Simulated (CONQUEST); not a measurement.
# WS2 in CONQUEST: convergence with scf tolerance

Aim: find how far scf tolerance must go before the results for WS2 settle, at LDA. This setting moves, with any that are tied to it; all else stays.

Everything below comes from runs of CONQUEST 1.3. Logs are shortened: lines on timing, memory, paths and dates and some standing lists are left out, and cuts for length are marked.

### 1 The cell of the first run

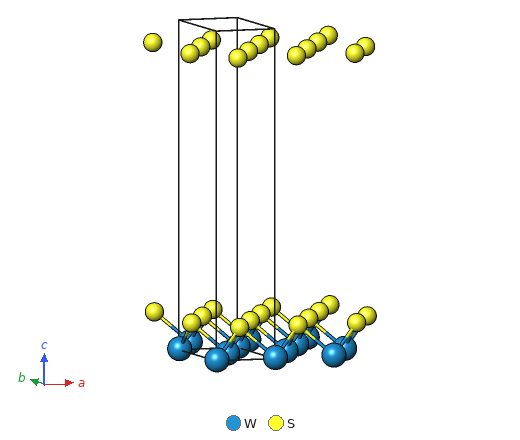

The structure, seen slightly off an axis (tungsten blue, sulfur yellow).

The cell isn't the ideal one: atoms moved at random.

### 2 With scf tolerance 0.01

Conquest_input reads:

```
IO.Title WS2
IO.Coordinates coords.dat
IO.FractionalAtomicCoords T
IO.Iprint 2
IO.Iprint_init 1
General.NumberOfSpecies 2
General.PseudopotentialType hamann
AtomMove.TypeOfRun static
AtomMove.FullStress T
Grid.GridCutoff 120
DM.SolutionMethod diagon
Diag.MPMesh T
Diag.GammaCentred T
Diag.MPMeshX 6
Diag.MPMeshY 4
Diag.MPMeshZ 2
Diag.kT 0.00183747
minE.SCTolerance 0.01
SC.MaxIters 100
IO.AtomChargeOutput T
SC.KerkerPreCondition T
SC.KerkerFactor 0.3
SC.LinearMixingFactor 0.3
%block ChemicalSpeciesLabel
1 183.850 W
2 32.070 S
%endblock
```

coords.dat reads:

```
    6.0159740242     0.0000000000     0.0000000000
    0.0000000000    10.4199726677     0.0000000000
    0.0000000000     0.0000000000    32.0319498662
6
  0.0200535000   0.0075015000   0.0029400000 1 T T T
  0.5200535000   0.5075015000   0.0029400000 1 T T T
  0.4924185000   0.1856365000   0.9086350000 2 T T T
  0.9924185000   0.6856365000   0.9086350000 2 T T T
  0.4934760000   0.1428720000   0.0933270000 2 T T T
  0.9934760000   0.6428720000   0.0933270000 2 T T T
```

Potentials or basis: PseudoDojo NC LDA, DZP, grid cutoff 120 Ha.

Started as:

```console
> OMP_NUM_THREADS=1 Conquest
```

The program printed:

```text
Simulation cell dimensions:     6.0160 a0 x    10.4200 a0 x    32.0319 a0

      Atomic coordinates (a0)
         Atom         X         Y         Z  Species
            1    0.1206    0.0782    0.0942        1
            2    3.1286    5.2882    0.0942        1
            3    2.9624    1.9343   29.1054        2
            4    5.9704    7.1443   29.1054        2
            5    2.9687    1.4887    2.9894        2
            6    5.9767    6.6987    2.9894        2

         Monkhorst-Pack mesh:   6 x   4 x   2 gamma-centred
        This calculation includes non-local pseudopotentials,
         with a maximum core radius of      7.87260436

    Job title: WS2
    Job to be run: static calculation

[... 5 lines left out ...]
      Using Fermi-Dirac smearing

    Integration grid size:     32 x   60 x  160

    Integration grid spacing:  0.188 a0 x 0.174 a0 x 0.200 a0

    Number of species:  2
    --------------------------------------------------------
    |   #  mass (au)  Charge (e)  SF Rad (a0)  NSF  Label  |
    --------------------------------------------------------
    |   1    183.850      14.000        8.208   19  W      |
    |   2     32.070       6.000        6.406   13  S      |
    --------------------------------------------------------
          SCF tolerance:                 0.01000000
          SCF iterations:               100

    LibXC version:  6. 2. 2
    Using the LDA functional Slater exchange
    Using the LDA functional Perdew & Wang

           radial cut-off to be used is taken to be max PAO cut-off radius for this species:    7.872604

           greatest ang. mom. for making density from PAOs:  2

           radial cut-off to be used is taken to be max PAO cut-off radius for this species:    6.083497

           greatest ang. mom. for making density from PAOs:  2
    Minimum blocs/proc is     4800. Maximum blocs/proc is     4800
    set_atom_dens: In set_atomic_density, electrons :      52.000000000000
 matrix_size & matrix_size_padH =           90          90

    Screened ion int: energy:    -139.375457975332 Ha

    new_SC_potl: Starting.  Tolerance:  0.10000E-01

    PulayMixSC: Starting Pulay mixing, A_up =  0.300 A_dn =  0.300
    PulayMixSC: Spin non-polarised calculation.
    PulayMixSC: with Kerker preconditioning, q0 =  0.300
          Harris-Foulkes Energy            :      -196.210571212573427 Ha
          (TS=0 as O(N) or entropic contribution is negligible)
          DFT Total Energy                 :      -196.160441765496586 Ha
          Total number of electrons        :        51.999999999997158
    PulayMixSC: Pulay iteration     1 residual:              0.21873E-02
    PulayMixSC: reached SCF residual of  0.21873E-02 after      1 iterations
      | Number of electrons      =        52.000000
      |* band energy as 2Tr[K.H] =       -46.269572386151403 Ha
      |  screened ion-ion energy =      -139.375457975332097 Ha
      |  Ha correction           =        -0.067529443270164 Ha
      |  XC correction           =       -10.565540851089928 Ha
      |* Harris-Foulkes energy   =      -196.210571212573427 Ha
      |* DFT total energy        =      -196.160441765496586 Ha
      |  estimated accuracy      =        -0.050129447076841 Ha

    force: Forces on atoms (Ha/a0)
    force:  Atom   X              Y              Z
    force:     1   0.0005208352  -0.0000416721  -0.0027293612
    force:     2   0.0005208352  -0.0000416721  -0.0027293612
    force:     3   0.0290991587  -0.0184787537  -0.1749918008
    force:     4   0.0290991587  -0.0184787537  -0.1749918008
    force:     5   0.0525686445   0.0614154113   0.2268456904
    force:     6   0.0525686445   0.0614154113   0.2268456904

    force: Maximum force :        0.22684569(Ha/a0) on atom         6 in z direction
    force: Force Residual:        0.17302443 Ha/a0
    force: Total stress:         14.59237605    -2.24150019    -1.11937066 GPa
                            -2.24150019    18.43702086    -7.61180804
                            -1.11937066    -7.61180804     5.06852529
    force: Average pressure:    -12.69930740 GPa

    force: Finished force
    get_E_and_F: Change in energy during last step of electronic optimisation: -0.19621E+03

    BIBLIOGRAPHY: Please consider citing the following references in the conquest.bib file

    CONQUEST:         Bowler2002pt, Miyazaki2004, Nakata2020
    Basis:            Bowler2019
    DM:               Bowler:2006xr
    Pseudopotentials: Hamann2013, Bowler2019
    XC references from LibXC:
      P. A. M. Dirac.,  Math. Proc. Cambridge Philos. Soc. 26, 376 (1930)
```

Wall time 28 s (1 thread of AMD EPYC 7B13 (Zen 3), shared host); peak memory 0.9 GiB.

Results:

| Property | Result |
| --- | --- |
| Free energy | -5339.1616 eV |
| Band gap on the k mesh | 1.79 eV |
| Mulliken charges | W +0.83; S -0.39, -0.44 e |

### 3 With scf tolerance 0.001

Conquest_input: that of step 2 with these lines changed.

```diff
@@ -17,3 +17,3 @@
 Diag.kT 0.00183747
-minE.SCTolerance 0.01
+minE.SCTolerance 0.001
 SC.MaxIters 100
```

coords.dat is that of step 2.

Potentials or basis: PseudoDojo NC LDA, DZP, grid cutoff 120 Ha.

Started as:

```console
> OMP_NUM_THREADS=1 Conquest
```

It took 34 s on 1 thread of AMD EPYC 7B13 (Zen 3), shared host; peak memory 0.9 GiB.

What came out:

```yaml
Free_energy: -5338.6474 eV
Band_gap_on_the_k_mesh: 1.65 eV
Mulliken_charges: W +0.42; S -0.19, -0.23 e
```

### 4 With scf tolerance 0.0001

Conquest_input: that of step 3 with these lines changed.

```diff
@@ -17,3 +17,3 @@
 Diag.kT 0.00183747
-minE.SCTolerance 0.001
+minE.SCTolerance 0.0001
 SC.MaxIters 100
```

coords.dat is that of step 3.

Started as:

```console
> OMP_NUM_THREADS=1 Conquest
```

Run time: 43 s. Hardware: 1 thread of AMD EPYC 7B13 (Zen 3), shared host; peak memory 0.9 GiB.

It converged, with:

| Property | Result |
| --- | --- |
| Free energy | -5338.6089 eV |
| Largest force | 2.601 eV/Å |
| Band gap on the k mesh | 1.71 eV |
| Mulliken charges | W +0.49; S -0.23, -0.26 e |

### 5 With scf tolerance 1e-05

Conquest_input: that of step 4 with these lines changed.

```diff
@@ -17,3 +17,3 @@
 Diag.kT 0.00183747
-minE.SCTolerance 0.0001
+minE.SCTolerance 1e-05
 SC.MaxIters 100
```

coords.dat is that of step 4.

Started as:

```console
> OMP_NUM_THREADS=1 Conquest
```

It took 66 s on 1 thread of AMD EPYC 7B13 (Zen 3), shared host; peak memory 0.9 GiB.

The run converged. Its results:

```
Free energy            : -5338.6054 eV
Largest force          : 2.633 eV/Å
Band gap on the k mesh : 1.73 eV
Mulliken charges       : W +0.51; S -0.24, -0.27 e
```

### 6 With scf tolerance 1e-06

Conquest_input: that of step 5 with these lines changed.

```diff
@@ -17,3 +17,3 @@
 Diag.kT 0.00183747
-minE.SCTolerance 1e-05
+minE.SCTolerance 1e-06
 SC.MaxIters 100
```

coords.dat is that of step 5.

Potentials or basis: PseudoDojo NC LDA, DZP, grid cutoff 120 Ha.

Started as:

```console
> OMP_NUM_THREADS=1 Conquest
```

Wall time 2.1 min (1 thread of AMD EPYC 7B13 (Zen 3), shared host); peak memory 0.9 GiB.

Results (log left out):

- Free energy: -5338.6070 eV
- Largest force: 2.642 eV/Å
- Band gap on the k mesh: 1.74 eV
- Mulliken charges: W +0.51; S -0.24, -0.27 e

### 7 With scf tolerance 1e-07

Conquest_input: that of step 6 with these lines changed.

```diff
@@ -17,3 +17,3 @@
 Diag.kT 0.00183747
-minE.SCTolerance 1e-06
+minE.SCTolerance 1e-07
 SC.MaxIters 100
```

coords.dat is that of step 6.

Started as:

```console
> OMP_NUM_THREADS=1 Conquest
```

Wall time 3.4 min (1 thread of AMD EPYC 7B13 (Zen 3), shared host); peak memory 0.9 GiB.

It converged, with:

| Item | Value |
| --- | --- |
| Free energy | -5338.6072 eV |
| Largest force | 2.642 eV/Å |
| Band gap on the k mesh | 1.74 eV |
| Mulliken charges | W +0.51; S -0.24, -0.28 e |

### 8 With scf tolerance 1e-08

Conquest_input: that of step 7 with these lines changed.

```diff
@@ -17,3 +17,3 @@
 Diag.kT 0.00183747
-minE.SCTolerance 1e-07
+minE.SCTolerance 1e-08
 SC.MaxIters 100
```

coords.dat is that of step 7.

Started as:

```console
> OMP_NUM_THREADS=1 Conquest
```

Run time: 4.6 min. Hardware: 1 thread of AMD EPYC 7B13 (Zen 3), shared host; peak memory 0.9 GiB.

It converged, with:

* Free energy: -5338.6072 eV
* Largest force: 2.642 eV/Å
* Band gap on the k mesh: 1.74 eV
* Mulliken charges: W +0.51; S -0.24, -0.28 e

### 9 With scf tolerance 1e-09

Conquest_input: that of step 8 with these lines changed.

```diff
@@ -17,3 +17,3 @@
 Diag.kT 0.00183747
-minE.SCTolerance 1e-08
+minE.SCTolerance 1e-09
 SC.MaxIters 100
```

coords.dat is that of step 8.

Potentials or basis: PseudoDojo NC LDA, DZP, grid cutoff 120 Ha.

Started as:

```console
> OMP_NUM_THREADS=1 Conquest
```

It took 4.9 min on 1 thread of AMD EPYC 7B13 (Zen 3), shared host; peak memory 0.74 GiB.

The run did not converge.

### 10 Result

```
scf tolerance  energy less the tightest run, at zero smearing (meV/atom)  gap on the mesh (eV)  SCF cycles  CPU time (s)  peak memory (GiB)
         0.01                                                     -92.41                 1.794           1            28                0.9
        0.001                                                      -6.71                 1.653           3            34                0.9
       0.0001                                                      -0.29                 1.712           6            43                0.9
        1e-05                                                       0.29                 1.735          14            66                0.9
        1e-06                                                       0.02                 1.739          36           130                0.9
        1e-07                                                       0.00                 1.739          64           210                0.9
        1e-08                                                       0.00                 1.739          88           280                0.9
        1e-09                                              not converged                     -           -             -                  -
```

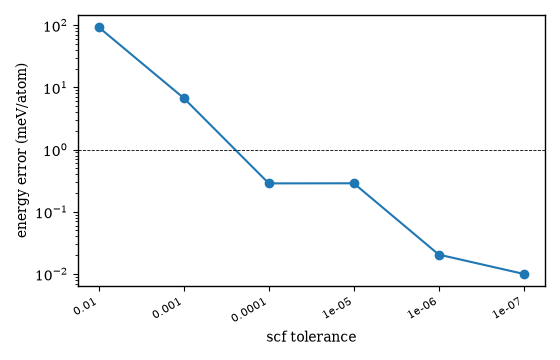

Size of the energy error against the tightest run, which is left out; errors under 0.01 meV/atom are drawn at 0.01, and the dashed line marks 1 meV/atom.

Against the tightest run, the energy stays within 1 meV/atom from 0.0001 on; the gap on the mesh stays within 0.01 eV from 1e-05 on. The tightest run that finished is the yardstick and may itself not be fully converged.

Caveats: spin-orbit coupling is left out, which moves the levels of the heavy elements; the basis of atomic orbitals isn't converged, which shifts pressures, moduli and gaps.
